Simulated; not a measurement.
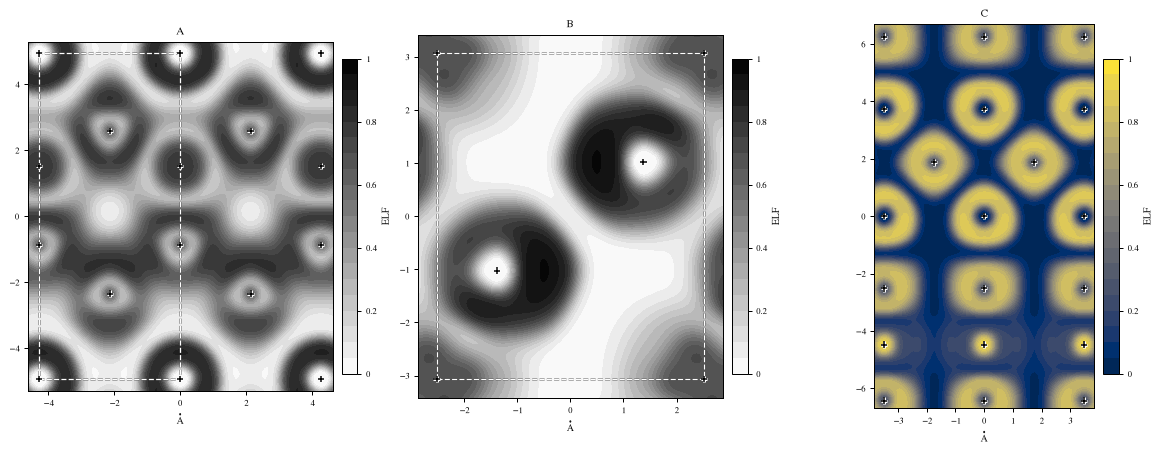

The electron localisation function of 3 systems, each on a plane through atoms (crosses mark nuclei in the plane).

These are results of an electronic-structure code, Kohn-Sham DFT of a periodic cell, PBE, built-in PAW, not measurements.

System 1: Sr₂CuO₃, the (010) plane of the conventional cell. Space group Immm; computed pressure about 3 GPa in this cell.

```xyz
12
Lattice="3.4850 0.0000 0.0000 0.0000 3.9120 0.0000 0.0000 0.0000 12.6880" Properties=species:S:1:pos:R:3 pbc="T T T"
Sr    0.0000    1.9560    4.4713
Sr    1.7425    0.0000   10.8153
Sr    1.7425    0.0000    1.8727
Sr    0.0000    1.9560    8.2167
Cu    0.0000    1.9560    0.0000
Cu    1.7425    0.0000    6.3440
O     0.0000    0.0000    0.0000
O     1.7425    1.9560    6.3440
O     0.0000    1.9560    1.9540
O     1.7425    0.0000    8.2980
O     1.7425    0.0000    4.3900
O     0.0000    1.9560   10.7340
```

System 2: LaSi₃Rh, the (100) plane of the conventional cell. Space group I4mm; a cell that goes back to a database of computed crystals (as listed there, or changed since), not necessarily the ambient phase.

```
La Rh Si
1.0
     4.26974    0.00000    0.00000
     0.00000    4.26974    0.00000
     0.00000    0.00000    9.86926
La Rh Si
2 2 6
Direct
  0.00000 0.00000 0.99950
  0.50000 0.50000 0.49950
  0.00000 0.00000 0.65453
  0.50000 0.50000 0.15453
  0.00000 0.50000 0.26202
  0.50000 0.00000 0.76202
  0.50000 0.00000 0.26202
  0.00000 0.50000 0.76202
  0.00000 0.00000 0.41193
  0.50000 0.50000 0.91193
```

System 3: PtS₂, the (110) plane of the conventional cell. Space group P-3m1; not relaxed (largest force 1.3 eV/Å); computed pressure about 12 GPa in this cell.

```
Pt S
1.0
     3.54320    0.00000    0.00000
    -1.77160    3.06850    0.00000
     0.00000    0.00000    5.03880
Pt S
1 2
Direct
  0.00000 0.00000 0.00000
  0.66667 0.33333 0.77300
  0.33333 0.66667 0.22700
```

Which map belongs to which system?

Panel A is system 2, LaSi₃Rh: the plane holds La, Rh and Si. Si–Rh (2.38 Å): the ELF peaks at about 0.75 in the valence shell of Si, 0.8 Å from its nucleus, and is about 0.45 at the midpoint. Panel B is system 3, PtS₂: the plane holds Pt and S. Pt–S (2.34 Å): the ELF peaks at about 0.90 in the valence shell of S, 0.8 Å from its nucleus, and is about 0.45 at the midpoint. Panel C is system 1, Sr₂CuO₃: the plane holds Sr, Cu and O. Cu–O (1.95 Å): the ELF peaks at about 0.80 in the valence shell of O, 0.6 Å from its nucleus, and is about 0.25 at the midpoint (no shared electron pair shows on this line).

Wall times: PBE band structure (3 atoms), 4 s on 2 threads of Arm Neoverse V1; PBE single point (2 runs, 5 to 6 atoms), 12 to 19 s each on 2 threads of Intel Xeon Platinum 8259CL (Skylake/Cascade Lake). Launch command: `dft run input.yaml --threads 2 --pin off --max-ram 5632MiB --backend cpu --events-out ev --progress --plain --runs-dir out`. The times give a sense of scale, and aren't a controlled comparison. The hosts were shared with other jobs. The program was a development build.
